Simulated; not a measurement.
Input file:

```
crystal:
  lattice:
    - [2.7980024167, 0.0, 0.0]
    - [0.0, 2.7980024167, 0.0]
    - [0.0, 0.0, 3.6953217918]
  atoms:
    - { symbol: Ti, position: [0.0, 0.0, 0.0] }
    - { symbol: Al, position: [0.5, 0.5, 0.5] }
basis:
  ecutwfc: 520.0
kpoints:
  mp_grid: { grid: [16, 16, 16] }
hamiltonian:
  xc: pbesol
scf:
  occupations: { method: gaussian, width: 0.15 }
output:
  forces: true
  stress: true
  eigenvalues: true
  write_density: true
  write_potential: true
  elf: true
  volumetric_format: npy
```

Run with:

```sh
dft run input.yaml --threads 1 --pin off --max-ram 2048MiB --backend cpu --events-out ev --progress --plain --runs-dir out
```

Below, planes, directions and counts refer to the conventional cell (a = 2.80 Å, b = 2.80 Å, c = 3.70 Å, α = 90.00°, β = 90.00°, γ = 90.00°).

Space group P4/mmm; a structure from a database of computed crystals, not necessarily the ambient phase; computed pressure about 12 GPa in this cell; computed without spin polarisation.

The calculation used an electronic-structure code, DFT PBEsol, scalar-relativistic, plane waves, PAW.

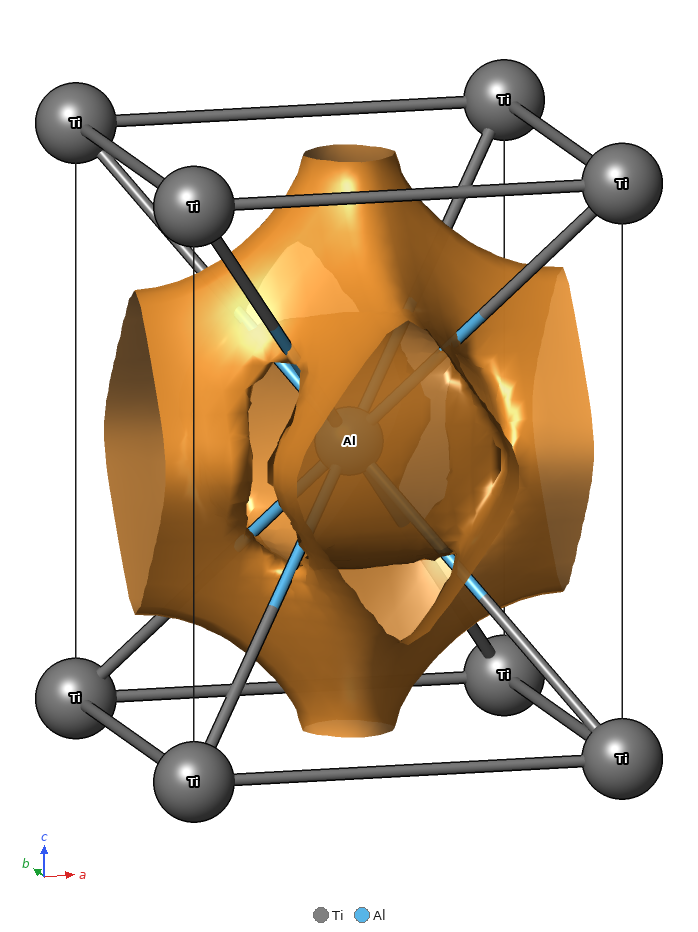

TiAl. Isosurface of the ELF at 0.55 (orange), seen slightly off an axis. Only the valence region is drawn (cores and ρ < 0.01 e/Å³ removed). Sticks mark near contacts.

In a PAW calculation such maps are meaningful between the atoms, not at the nuclei.

Question: Where are the electrons localised?

Answer: The ELF exceeds this value in one network that runs through the whole crystal, counted in one cell of 2 atoms. Any copies at cell faces, edges or corners count once.

Values along the shortest contacts:
Ti–Al (2.71 Å): the ELF is about 0.30 at the midpoint. Al–Al (2.80 Å): the ELF peaks at about 0.70 between the atoms.

Question: Does the calculation give a band gap?

Answer: It has no gap at the Fermi level in this calculation.

A run of the PBEsol single point behind this (2 atoms in its input) took 12 s of wall time on one thread of Arm Neoverse V2, with a peak memory of 0.44 GiB. The host was shared, so the time is rough. The program was a development build.
